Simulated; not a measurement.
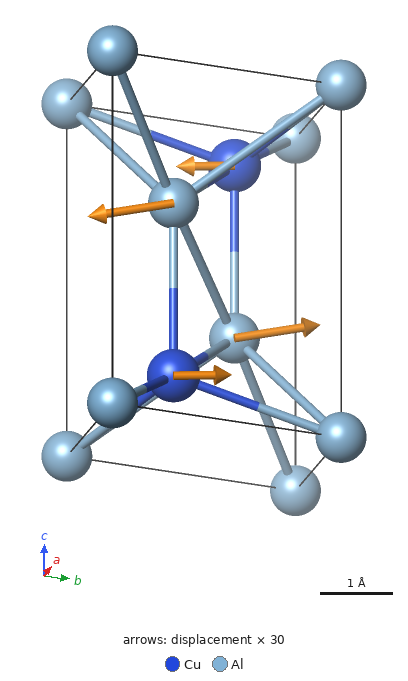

This is a relaxation of crystalline Al$_{3}$Cu$_{2}$ (set up in C2/m). The starting structure is drawn; orange arrows show the displacements, 30 times their true length.

A ball-and-stick model of the cell of the calculation, seen from a free direction.

The run lets the atoms move in a fixed cell, from this start: strain = -0.04. The cell is held at a strain of −4.0 % (one member of a series).

Computed with an electronic-structure code, Kohn-Sham DFT of a periodic cell, PBE, built-in PAW.

The input:
```yaml
crystal:
  lattice:
    - [3.9282735713, 0.0, 0.0]
    - [-1.9641367857, 3.5437340685, 0.0]
    - [0.0, 0.0, 4.9927787]
  atoms:
    - { symbol: Cu, position: [0.6666666667, 0.3333333333, 0.16048787] }
    - { symbol: Cu, position: [0.3333333333, 0.6666666667, 0.83951213] }
    - { symbol: Al, position: [0.6666666667, 0.3333333333, 0.65007465] }
    - { symbol: Al, position: [0.3333333333, 0.6666666667, 0.34992535] }
    - { symbol: Al, position: [0.0, 0.0, 0.0] }
hamiltonian:
  xc: pbe
  pseudopotentials: { kind: paw }
kpoints:
  mp_grid: { grid: [6, 6, 5] }
scf:
  occupations: { method: fermi_dirac, width: 0.05 }
output:
  forces: true
  stress: true
  eigenvalues: true
  write_density: true
  write_potential: true
  elf: true
  volumetric_format: npy
relax:
  f_tol: 0.01
  max_steps: 40
```

Command:
```bash
dft run input.yaml --threads 2 --pin off --max-ram 5632MiB --backend cpu --events-out ev --progress --plain --runs-dir out
```

What happened in the run?

Answer. Over 3 accepted moves (4 points after the start) the energy falls by 2.2 meV per atom. The largest force component goes from 0.21 to 0.00087 eV/Å. 1 step only repeated the SCF at the same geometry. The largest moves, 0.041 Å, are those of Al atoms. Largest moves by element: Al 0.041 Å, Cu 0.028 Å. The cell doesn't change. Some distances before and after: Al–Al 2.798 → 2.721 Å, Al–Al 2.938 → 2.975 Å, Al–Al 2.738 → 2.766 Å, Al–Cu 2.495 → 2.469 Å. The space group stays C2/m (No. 12). Cost: 12 s on 2 threads of Arm Neoverse V2, with other jobs on the host, peak memory 0.4 GiB.
